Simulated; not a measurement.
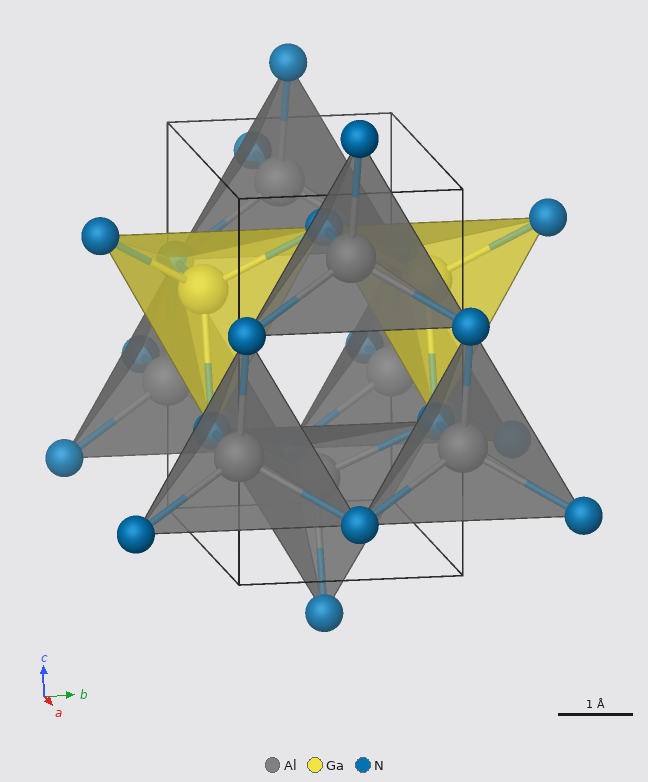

Fig. 1: The input geometry (polyhedral view of the cell of the calculation, seen slightly off an axis; polyhedra are completed across the faces of the cell). An atom can appear more than once, as a periodic image.

## Run report: Al$_{3}$GaN$_{4}$, geometry relaxation

The run: geometry relaxation of Al$_{3}$GaN$_{4}$ (8 atoms in the cell). Method and program: DFT PBEsol, scalar-relativistic, plane waves, PAW, no spin polarisation.

The structure derives from a Materials Project entry.

**Log**
```
Engine: dft, x86_64-unknown-linux-gnu
Pseudopotentials: kind: paw
Pseudopotential: Al, paw, valence charge 3, recommended cutoff 420 eV (normal), Al.paw
Pseudopotential: Ga, paw, valence charge 13, recommended cutoff 420 eV (normal), Ga.paw
Pseudopotential: N, paw, valence charge 5, recommended cutoff 420 eV (normal), N.paw
Functional definition: PBEsol
  exchange = pbesol_x
  correlation = pbesol_c
Crystal: 8 atoms, lattice volume = 85.199 Å³
Basis set: ecut = 420 eV, 1681 PW (Γ), exchange–correlation on 72×48×80 points (8 copies of the dense FFT grid, shifted against one another)
Bands: 29, of which v1, the nominal top of the filled ones, is band 21 counted from 1 (20 counted from 0)
Symmetry: 2 space group operations
Space group: Pm (ITA 6), of the structure as read, at distance tolerance 4.4e-5 Å
k-points: 70 of 192 (time reversal used)
Non-local potential: Al, projectors of the file, l = 0: 2, l = 1: 2, l = 2: 1
Non-local potential: Ga, projectors of the file, l = 0: 2, l = 1: 2, l = 2: 3, l = 3: 1
Non-local potential: N, projectors of the file, l = 0: 2, l = 1: 2, l = 2: 1
PAW form: soft (Blöchl's): semilocal exchange-correlation on the pseudo side does not see the compensation charge
PAW frozen core: Al, regenerated for the run's functional, and the local potential with it (the file was generated under x = pbe(κ = 0.804, μ = 0.2195149727645171), c = pbe(β = 0.06672455060314922))
PAW frozen core: Ga, regenerated for the run's functional, and the local potential with it (the file was generated under x = pbe(κ = 0.804, μ = 0.2195149727645171), c = pbe(β = 0.06672455060314922))
PAW frozen core: N, regenerated for the run's functional, and the local potential with it (the file was generated under x = pbe(κ = 0.804, μ = 0.2195149727645171), c = pbe(β = 0.06672455060314922))
PAW one-centre angular grid: Al, 110 points (default); XC on 64 Gauss nodes
PAW one-centre angular grid: Ga, 590 points (default); XC on 64 Gauss nodes
PAW one-centre angular grid: N, 110 points (default); XC on 64 Gauss nodes
Initial density: superposition of atomic densities (neutral atoms: chi_scale 0, normalization atom), corrected by the library's trained network
Initial wavefunctions: pseudopotential atomic-orbital guess
Functional: x = pbesol(κ = 0.804, μ = 0.12345679012345678), c = pbesol(β = 0.046)
SCF iter   1: F=—  HF=-6840.717632 eV  |F-HF|=—  |Δ(HF+E_count)|=         —  Δρ=1.11e-2  dr2=1.10e-1  ethr=1.77e-3  ⟨swp⟩=6.8  Hψ=9984  notcnv=0  defer=2
preconditioner: auto → Resta (q_TF=auto, 2.425 Å⁻¹)  ε∞=4.2  [insulator: Δε(μ)=3.415 eV  Ē_g=14.612 eV  σ=0.020 eV  W_gap=1.00  n_scr=20 (ndim 8)  ℏωp=26.1 eV  f_vac=0.000  D(μ)=0.00/eV (n_scr^D=0)  ε∞_Penn≈4.2]
SCF iter   2: F=—  HF=-6840.686097 eV  |F-HF|=—  |Δ(HF+E_count)|=   3.15e-2  Δρ=1.76e-3  dr2=2.82e-3  ethr=2.62e-4  ⟨swp⟩=2.4  Hψ=3811  notcnv=0  defer=225
SCF iter   3: F=—  HF=-6840.685655 eV  |F-HF|=—  |Δ(HF+E_count)|=   4.43e-4  Δρ=9.23e-4  dr2=7.64e-4  ethr=6.72e-6  ⟨swp⟩=1.8  Hψ=2459  notcnv=0  defer=225
SCF iter   4: F=—  HF=-6840.685519 eV  |F-HF|=—  |Δ(HF+E_count)|=   1.36e-4  Δρ=2.15e-4  dr2=3.72e-5  ethr=1.82e-6  ⟨swp⟩=2.8  Hψ=3261  notcnv=0  defer=225
SCF iter   5: F=—  HF=-6840.685343 eV  |F-HF|=—  |Δ(HF+E_count)|=   1.76e-4  Δρ=9.68e-5  dr2=7.19e-6  ethr=8.86e-8  ⟨swp⟩=2.0  Hψ=3266  notcnv=0  defer=225
SCF iter   6: F=—  HF=-6840.685343 eV  |F-HF|=—  |Δ(HF+E_count)|=   8.99e-8  Δρ=2.93e-5  dr2=9.00e-7  ethr=1.71e-8  ⟨swp⟩=2.1  Hψ=3121  notcnv=0  defer=225
SCF iter   7: F=-6840.685343 eV  HF=-6840.685343 eV  |F-HF|=2.87e-8  |Δ(HF+E_count)|=   1.61e-7  Δρ=8.62e-6  dr2=6.91e-8  ethr=2.38e-10  ⟨swp⟩=8.2  Hψ=9961  notcnv=0
SCF 1 converged in 7 iterations: F = -6840.685343 eV  dr2 = 6.91e-8
  greatest PAW one-centre occupation: 0.995 electrons in one spin orbital (limit 2), on the Ga atom at site 3 (counted from 0), in its partial waves of l = 2
relax step   1: F+E_penalty+E_count = -6840.68534254 eV  Δ(F+E_penalty+E_count) = +0.000e0 eV  max|allowed force component| = 1.370e-1 eV/Å  Δτ_max = 0.0000 Å  P = +0.800 GPa  Ω = 85.199 Å³  (7 SCF iters, dr2 threshold 1.00e-7 eV, accepted)
Crystal: 8 atoms, lattice volume = 85.368 Å³
Initial density: handed on by an earlier stage of this run
Initial wavefunctions: those handed on with the density
iter 1 solved again at ethr=7.97e-7 eV; its pass at ethr=3.10e-3 eV (dr2=3.35e-4 eV) is discarded
SCF iter   1: F=—  HF=-6840.686650 eV  |F-HF|=—  |Δ(HF+E_count)|=         —  Δρ=5.51e-4  dr2=3.49e-4  ethr=7.97e-7  ⟨swp⟩=1.9  Hψ=8639  notcnv=0
preconditioner: auto → Resta (q_TF=auto, 2.424 Å⁻¹)  ε∞=4.2  [insulator: Δε(μ)=3.488 eV  Ē_g=14.636 eV  σ=0.020 eV  W_gap=1.00  n_scr=20 (ndim 8)  ℏωp=26.0 eV  f_vac=0.000  D(μ)=0.00/eV (n_scr^D=0)  ε∞_Penn≈4.2]
SCF iter   2: F=—  HF=-6840.686403 eV  |F-HF|=—  |Δ(HF+E_count)|=   2.47e-4  Δρ=2.08e-4  dr2=4.42e-5  ethr=7.97e-7  ⟨swp⟩=2.2  Hψ=2804  notcnv=0
SCF iter   3: F=—  HF=-6840.686390 eV  |F-HF|=—  |Δ(HF+E_count)|=   1.36e-5  Δρ=6.33e-5  dr2=3.76e-6  ethr=1.05e-7  ⟨swp⟩=2.2  Hψ=2953  notcnv=0
SCF iter   4: F=-6840.686389 eV  HF=-6840.686389 eV  |F-HF|=1.41e-7  |Δ(HF+E_count)|=   5.97e-7  Δρ=1.98e-5  dr2=3.50e-7  ethr=1.90e-9  ⟨swp⟩=6.0  Hψ=9109  notcnv=0
SCF 2 converged in 4 iterations: F = -6840.686389 eV  dr2 = 3.50e-7
relax step   2: F+E_penalty+E_count = -6840.68638892 eV  Δ(F+E_penalty+E_count) = -1.046e-3 eV  max|allowed force component| = 6.715e-2 eV/Å  Δτ_max = 0.0038 Å  P = +0.388 GPa  Ω = 85.368 Å³  energy of the carried Pulay correction = -5.535e-4 eV  (4 SCF iters, dr2 threshold 8.00e-7 eV, accepted)
Crystal: 8 atoms, lattice volume = 85.530 Å³
iter 1 solved again at ethr=7.95e-7 eV; its pass at ethr=3.10e-3 eV (dr2=3.34e-4 eV) is discarded
SCF iter   1: F=—  HF=-6840.686643 eV  |F-HF|=—  |Δ(HF+E_count)|=         —  Δρ=5.49e-4  dr2=3.50e-4  ethr=7.95e-7  ⟨swp⟩=1.9  Hψ=8605  notcnv=0
preconditioner: auto → Resta (q_TF=auto, 2.423 Å⁻¹)  ε∞=4.2  [insulator: Δε(μ)=3.474 eV  Ē_g=14.623 eV  σ=0.020 eV  W_gap=1.00  n_scr=20 (ndim 8)  ℏωp=26.0 eV  f_vac=0.000  D(μ)=0.00/eV (n_scr^D=0)  ε∞_Penn≈4.2]
SCF iter   2: F=—  HF=-6840.686400 eV  |F-HF|=—  |Δ(HF+E_count)|=   2.43e-4  Δρ=2.14e-4  dr2=4.72e-5  ethr=7.95e-7  ⟨swp⟩=2.3  Hψ=2805  notcnv=0
SCF iter   3: F=—  HF=-6840.686386 eV  |F-HF|=—  |Δ(HF+E_count)|=   1.40e-5  Δρ=7.02e-5  dr2=4.59e-6  ethr=1.12e-7  ⟨swp⟩=2.1  Hψ=2837  notcnv=0
SCF iter   4: F=—  HF=-6840.686385 eV  |F-HF|=—  |Δ(HF+E_count)|=   6.74e-7  Δρ=2.23e-5  dr2=4.64e-7  ethr=1.09e-8  ⟨swp⟩=2.0  Hψ=3212  notcnv=0
SCF iter   5: F=-6840.686385 eV  HF=-6840.686385 eV  |F-HF|=3.69e-8  |Δ(HF+E_count)|=   1.31e-8  Δρ=1.12e-5  dr2=8.05e-8  ethr=9.58e-10  ⟨swp⟩=5.5  Hψ=7943  notcnv=0
SCF 3 converged in 5 iterations: F = -6840.686385 eV  dr2 = 8.05e-8
relax step   3: F+E_penalty+E_count = -6840.68638489 eV  Δ(F+E_penalty+E_count) = +4.028e-6 eV  max|allowed force component| = 4.223e-3 eV/Å  Δτ_max = 0.0032 Å  P = +0.001 GPa  Ω = 85.530 Å³  energy of the carried Pulay correction = -1.081e-3 eV  (5 SCF iters, dr2 threshold 4.02e-7 eV, accepted)
Initial wavefunctions: pseudopotential atomic-orbital guess (no wavefunctions were taken with the density)
iter 1 solved again at ethr=4.12e-8 eV; its pass at ethr=3.10e-3 eV (dr2=1.73e-5 eV) is discarded
SCF iter   1: F=—  HF=-6840.687781 eV  |F-HF|=—  |Δ(HF+E_count)|=         —  Δρ=7.61e-5  dr2=3.13e-7  ethr=4.12e-8  ⟨swp⟩=3.0  Hψ=15960  notcnv=0
preconditioner: auto → Resta (q_TF=auto, 2.423 Å⁻¹)  ε∞=4.2  [insulator: Δε(μ)=3.478 eV  Ē_g=14.623 eV  σ=0.020 eV  W_gap=1.00  n_scr=20 (ndim 8)  ℏωp=26.0 eV  f_vac=0.000  D(μ)=0.00/eV (n_scr^D=0)  ε∞_Penn≈4.2]
SCF iter   2: F=—  HF=-6840.687647 eV  |F-HF|=—  |Δ(HF+E_count)|=   1.34e-4  Δρ=3.78e-5  dr2=8.04e-8  ethr=7.46e-10  ⟨swp⟩=2.0  Hψ=3487  notcnv=0
SCF iter   3: F=—  HF=-6840.687649 eV  |F-HF|=—  |Δ(HF+E_count)|=   2.61e-6  Δρ=1.24e-5  dr2=1.32e-8  ethr=1.91e-10  ⟨swp⟩=2.0  Hψ=2882  notcnv=0
SCF iter   4: F=—  HF=-6840.687650 eV  |F-HF|=—  |Δ(HF+E_count)|=   2.88e-7  Δρ=1.40e-6  dr2=1.05e-9  ethr=3.14e-11  ⟨swp⟩=2.8  Hψ=3581  notcnv=0
SCF iter   5: F=—  HF=-6840.687650 eV  |F-HF|=—  |Δ(HF+E_count)|=   1.04e-9  Δρ=7.17e-7  dr2=2.59e-10  ethr=2.50e-12  ⟨swp⟩=2.0  Hψ=3450  notcnv=0
SCF iter   6: F=-6840.687650 eV  HF=-6840.687650 eV  |F-HF|=5.28e-11  |Δ(HF+E_count)|=  5.15e-10  Δρ=2.95e-7  dr2=5.43e-11  ethr=1.00e-12  ⟨swp⟩=4.0  Hψ=6636  notcnv=0
SCF 4 converged in 6 iterations: F = -6840.687650 eV  dr2 = 5.43e-11
relax step   4: F+E_penalty+E_count = -6840.68764953 eV  Δ(F+E_penalty+E_count) = -1.265e-3 eV  max|allowed force component| = 4.292e-3 eV/Å  Δτ_max = 0.0000 Å  P = +0.024 GPa  Ω = 85.530 Å³  stress off target by 3.29e-2 GPa  SCF on the basis re-selected at this cell (its energy is not comparable with the rows above)  (6 SCF iters)
```

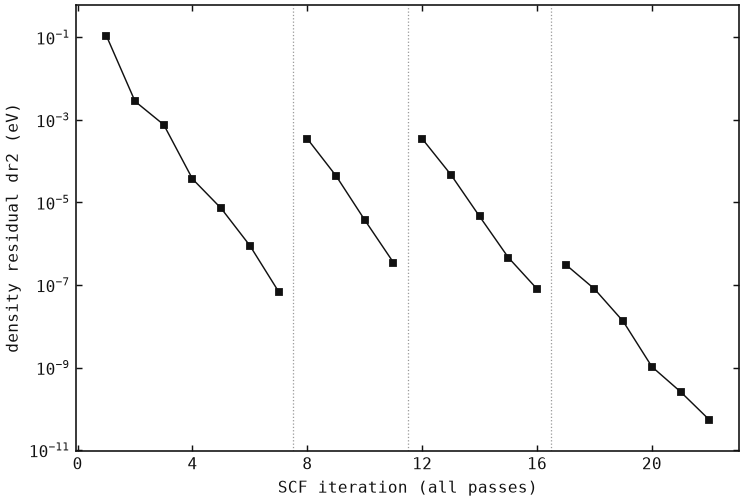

Fig. 2: Convergence of the self-consistent field: density residual dr2 against the SCF iteration. The dotted lines part the SCF passes of the relaxation: geometry steps, rejected trials and re-solves on a re-selected basis. The passes take 7, 4, 5 and 6 iterations.

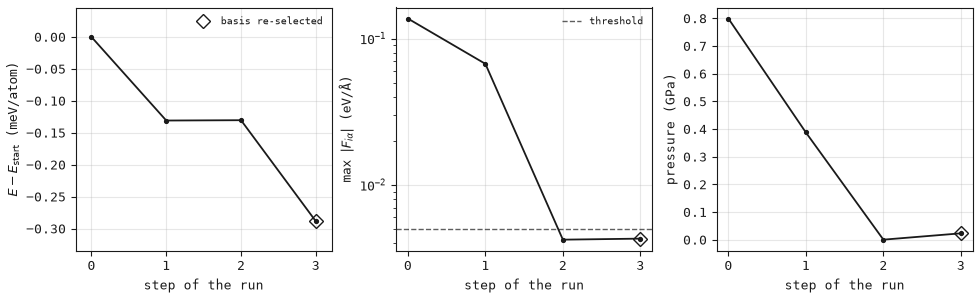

Fig. 3: Progress of the relaxation, step by step (the first geometry is step 0 here and step 1 in the log). The atom that moves furthest relative to the cell is N7 (0.007 Å). Largest moves by element: N 0.007 Å, Ga 0.001 Å, Al 0.001 Å. Cell: a 5.038 → 5.043 Å (+0.1 %), b 3.125 → 3.130 Å (+0.1 %), c 5.411 → 5.418 Å (+0.1 %). Volume +0.4 %. Among the contacts that change: Al1–N7 1.875 → 1.881 Å, Ga4–N5 1.963 → 1.958 Å, Al1–N8 1.886 → 1.891 Å. The space group stays Pm (No. 6). The energy falls by 0.1 meV per atom in 2 geometry steps. Largest force component: 0.14 eV/Å at the start, 0.0043 eV/Å at the end. The pressure goes from 0.80 to 0.02 GPa. A last SCF at the same geometry on a re-selected plane-wave basis shifts the energy by −0.2 meV per atom. (Atoms are counted from 1 in the order of the input.)

```
basis re-selected at this cell: Δ(F+E_penalty+E_count) = -1.265e-3 eV, ΔP = +0.023 GPa vs the last step (what re-selecting the basis moved, of the pressure what is left beyond the Pulay correction that the steps carried, after the strain that the cell walked since its last selection, with what the two solves' SCF thresholds leave and, on support functions, any second-order correction that the steps lacked; it is no measure of the basis error at this ecutwfc). This SCF's stress stands 3.29e-2 GPa from its target on what of the cell is left free (relax.cell.stress_tol is 5.00e-2 GPa) and its largest allowed force component is 4.29e-3 eV/Å (relax.f_tol is 5.00e-3 eV/Å): within both
SCF converged after 6 iterations
Free energy (F): -6840.687650 eV
Harris-Foulkes:  -6840.687650 eV  (|F-HF|=5.28e-11)
Internal energy: -6840.687650 eV  (E = F + TS)
E sigma→0 (E₀):  -6840.687650 eV
Fermi energy:    9.410444 eV
--- Per-component energies (eV) ---
  E_band       = 22.519796
  E_kinetic    = 722.862310
  E_local      = -3167.675914  (includes V_loc(G=0)·N_el)
  E_nonlocal   = 642.552157
  E_hartree    = 1394.113354
  E_xc         = -429.732004
  E_vxc        = -456.234793  (∫ρ·V_xc dr)
  E_paw        = -3809.315662  (= ΣΔE_a)
  E_vpaw       = -507.211026  (= ΣTr[D̂ρ^β])
  E_aug_tail   = 0.000298  (compensation charges beyond the density's cutoff)
  E_ewald      = -2194.524979
  E_core_change = 1.032790  (= ΣΔE_core)
  E_smearing   = -0.000000  (= −TS)
  E_closure    = -0.000000  (closes the sum)
  Σ components = -6840.687650   (vs F -6840.687650, Δ=0.00e0)
--- Forces (eV/Å), atoms counted from 1 ---
  atom   1  Al     0.00428967     0.00000000     0.00212256
  atom   2  Al     0.00099685     0.00000000     0.00306186
  atom   3  Al     0.00013501     0.00000000    -0.00116379
  atom   4  Ga    -0.00143402     0.00000000    -0.00048000
  atom   5  N      0.00075836     0.00000000    -0.00123040
  atom   6  N     -0.00239010     0.00000000    -0.00134453
  atom   7  N     -0.00167392     0.00000000    -0.00031698
  atom   8  N     -0.00069799     0.00000000    -0.00064906
  max |Σ_I F_I| component: 1.61e-5 eV/Å
--- Stress (GPa, compression-positive) ---
        0.025485       0.000000      -0.006354
        0.000000       0.032939       0.000000
       -0.006374       0.000000       0.012092
  P = ⅓ Tr σ = 0.0235 GPa (0.235 kbar)
--- Band table (eV; the first three rows and the last of 70) ---
  k-point 0: bands = ["-7.6579", "-6.3156", "-6.2659", "-5.3178", "-5.2141", "-5.1253", "-5.0423", "-4.3699", "-4.0361", "1.3338", "1.9941", "3.2834", "4.1196", "5.4435", "5.7716", "6.7526", "6.7867", "6.9305", "7.5834", "7.6606", "7.6712", "11.1496", "13.0989", "13.5350", "13.6388", "15.2444", "17.5209", "17.8888", "18.1465"]
  k-point 1: bands = ["-7.4753", "-6.4974", "-6.2019", "-5.5130", "-5.2144", "-5.1274", "-5.0424", "-4.4322", "-3.9970", "1.5881", "2.5328", "3.3411", "3.8611", "5.6005", "5.8859", "6.4098", "6.5257", "6.6977", "7.0010", "7.5703", "7.5865", "12.0242", "13.4337", "13.9110", "14.3086", "15.2258", "17.0371", "17.3735", "17.7858"]
  k-point 2: bands = ["-7.0775", "-6.8967", "-6.1674", "-5.6658", "-5.2147", "-5.1318", "-5.0425", "-4.4125", "-4.0459", "2.1426", "2.4529", "3.8911", "4.2277", "4.9604", "5.3801", "5.9527", "6.1003", "7.1023", "7.1239", "7.2688", "7.4645", "13.1497", "13.4256", "14.6067", "15.0123", "15.4337", "15.7702", "16.7938", "17.5634"]
  k-point 69: bands = ["-6.4612", "-5.9988", "-5.8130", "-5.2223", "-5.1208", "-5.0778", "-4.5608", "-4.3946", "-3.8588", "1.2132", "1.9459", "2.0020", "2.1549", "6.0426", "6.0479", "6.0698", "6.0767", "6.1515", "6.2390", "6.2599", "6.4821", "12.3332", "12.7452", "12.7923", "12.8213", "15.4335", "16.5742", "16.6165", "17.1136"]
--- Relaxed structure (3 steps of the walk, 3 accepted, 1 SCFs on fresh bases) ---
  F+E_penalty+E_count = -6840.68764953 eV   max|allowed force component| = 4.292e-3 eV/Å   (the final SCF, on the basis selected at the relaxed cell)
  cell:  # Å, volume = 85.5297 Å³
    - [5.043407974339657, 2.5532876770018413e-20, 0.00011498985430715111]
    - [1.584086373168574e-20, 3.1300738979405898, 8.746618531276685e-19]
    - [-0.0032362578230007532, 1.5143135055221737e-18, 5.417991945439192]
  atoms:
    - { symbol: Al, position: [0.5002300429115749, 0.5, 0.16732956624928366] }
    - { symbol: Al, position: [0.0009207031066623232, 0.5, 0.8348055926181241] }
    - { symbol: Al, position: [0.0010880656638103101, 4.222404522935116e-20, 0.33169263458787024] }
    - { symbol: Ga, position: [0.49942171284790365, 1.428621975509963e-20, 0.6662009017889877] }
    - { symbol: N, position: [0.11117247369877716, 1.295939043362064e-20, 0.6663292503965192] }
    - { symbol: N, position: [0.12245432436333807, 0.5, 0.16715786422582135] }
    - { symbol: N, position: [0.6251234792305808, 0.5, 0.8401923549332828] }
    - { symbol: N, position: [0.6231881981773532, 3.959641926903498e-19, 0.3262928352001111] }
```

**Trajectory as extended XYZ (Å, eV, eV/Å), 4 frames, from step=1 to step=4**
```
8
Lattice="5.0377 0.0000 0.0000 0.0000 3.1254 0.0000 -0.0034 0.0000 5.4112" Properties=species:S:1:pos:R:3:forces:R:3 step=1 energy=-6840.68534 pressure_GPa=0.80
Al    2.5188    1.5627    0.9052   -0.0107   0.0000   0.0195
Al    0.0010    1.5627    4.5181    0.0362   0.0000   0.0130
Al    0.0034    0.0000    1.7943    0.0255   0.0000  -0.0140
Ga    2.5152    0.0000    3.6047   -0.0220   0.0000  -0.0029
N     0.5526    0.0000    3.6054    0.1113   0.0000  -0.0042
N     0.6170    1.5627    0.9046   -0.0004   0.0000   0.0028
N     3.1503    1.5627    4.5523   -0.0978   0.0000  -0.1370
N     3.1400    0.0000    1.7601   -0.0419   0.0000   0.1228
8
Lattice="5.0403 0.0000 -0.0003 0.0000 3.1282 0.0000 -0.0037 0.0000 5.4143" Properties=species:S:1:pos:R:3:forces:R:3 step=2 energy=-6840.68639 pressure_GPa=0.39
Al    2.5208    1.5641    0.9057   -0.0069   0.0000   0.0142
Al    0.0006    1.5641    4.5203    0.0281   0.0000   0.0071
Al    0.0039    0.0000    1.7954    0.0161   0.0000  -0.0058
Ga    2.5155    0.0000    3.6069   -0.0174   0.0000  -0.0041
N     0.5550    0.0000    3.6077    0.0573   0.0000  -0.0017
N     0.6175    1.5641    0.9050   -0.0114   0.0000   0.0005
N     3.1493    1.5641    4.5517   -0.0450   0.0000  -0.0672
N     3.1408    0.0000    1.7639   -0.0207   0.0000   0.0568
8
Lattice="5.0434 0.0000 0.0001 0.0000 3.1301 0.0000 -0.0032 0.0000 5.4180" Properties=species:S:1:pos:R:3:forces:R:3 step=3 energy=-6840.68638 pressure_GPa=0.00
Al    2.5223    1.5650    0.9066    0.0042   0.0000   0.0022
Al    0.0019    1.5650    4.5230    0.0010   0.0000   0.0030
Al    0.0044    0.0000    1.7971    0.0001   0.0000  -0.0012
Ga    2.5166    0.0000    3.6095   -0.0014   0.0000  -0.0004
N     0.5585    0.0000    3.6102    0.0007   0.0000  -0.0012
N     0.6170    1.5650    0.9057   -0.0024   0.0000  -0.0013
N     3.1500    1.5650    4.5522   -0.0016   0.0000  -0.0003
N     3.1419    0.0000    1.7679   -0.0006   0.0000  -0.0007
8
Lattice="5.0434 0.0000 0.0001 0.0000 3.1301 0.0000 -0.0032 0.0000 5.4180" Properties=species:S:1:pos:R:3:forces:R:3 step=4 energy=-6840.68765 pressure_GPa=0.02
Al    2.5223    1.5650    0.9066    0.0043   0.0000   0.0021
Al    0.0019    1.5650    4.5230    0.0010   0.0000   0.0031
Al    0.0044    0.0000    1.7971    0.0001   0.0000  -0.0012
Ga    2.5166    0.0000    3.6095   -0.0014   0.0000  -0.0005
N     0.5585    0.0000    3.6102    0.0008   0.0000  -0.0012
N     0.6170    1.5650    0.9057   -0.0024   0.0000  -0.0013
N     3.1500    1.5650    4.5522   -0.0017   0.0000  -0.0003
N     3.1419    0.0000    1.7679   -0.0007   0.0000  -0.0006
```

The run was set up as follows.

**The input**
```yaml
crystal:
  lattice:
    - [5.0376935905, 0.0, 0.0]
    - [0.0, 3.12543778, 0.0]
    - [-0.0033559659, 0.0, 5.4111720837]
  atoms:
    - { symbol: Al, position: [0.50009873, 0.5, 0.16728039] }
    - { symbol: Al, position: [0.00076357, 0.5, 0.83496431] }
    - { symbol: Al, position: [0.00088655, 0.0, 0.3315828] }
    - { symbol: Ga, position: [0.49971489, 0.0, 0.66616374] }
    - { symbol: "N", position: [0.11013543, 0.0, 0.66629554] }
    - { symbol: "N", position: [0.12258652, 0.5, 0.16717386] }
    - { symbol: "N", position: [0.62590355, 0.5, 0.84127752] }
    - { symbol: "N", position: [0.62350976, 0.0, 0.32526284] }
basis:
  ecutwfc: 420
kpoints:
  mp_grid: { grid: [6, 8, 4] }
hamiltonian:
  xc: pbesol
scf:
  occupations: { method: gaussian, width: 0.02 }
output:
  forces: true
  stress: true
  eigenvalues: true
relax:
  adjacent_minimum: "off"
  f_tol: 0.005
  max_steps: 80
  cell: { stress_tol: 0.05 }
```

Command:
```bash
dft run input.yaml --threads 2 --pin off --max-ram 5120MiB --backend cpu --events-out ev --progress --plain --runs-dir out
```

**Key numbers**

- outcome: converged
- space group (tolerance 0.01 Å): Pm (6)
- electrons treated: 42
- free energy: −6840.6876 eV
- Fermi energy: 9.410 eV
- gap on the k-point mesh: 3.48 eV
- pressure: 0.02 GPa
- final volume: 85.53 Å³
- largest force (length of the vector) at the end: 0.005 eV/Å
- final cell: a = 5.043 Å, b = 3.130 Å, c = 5.418 Å, α = 90.00°, β = 90.03°, γ = 90.00°
- hardware: 2 threads of AMD EPYC (Zen 3), 64 GiB of memory available, shared host
- wall time: 24 s (CPU time 47 s)
- peak memory: 0.51 GiB
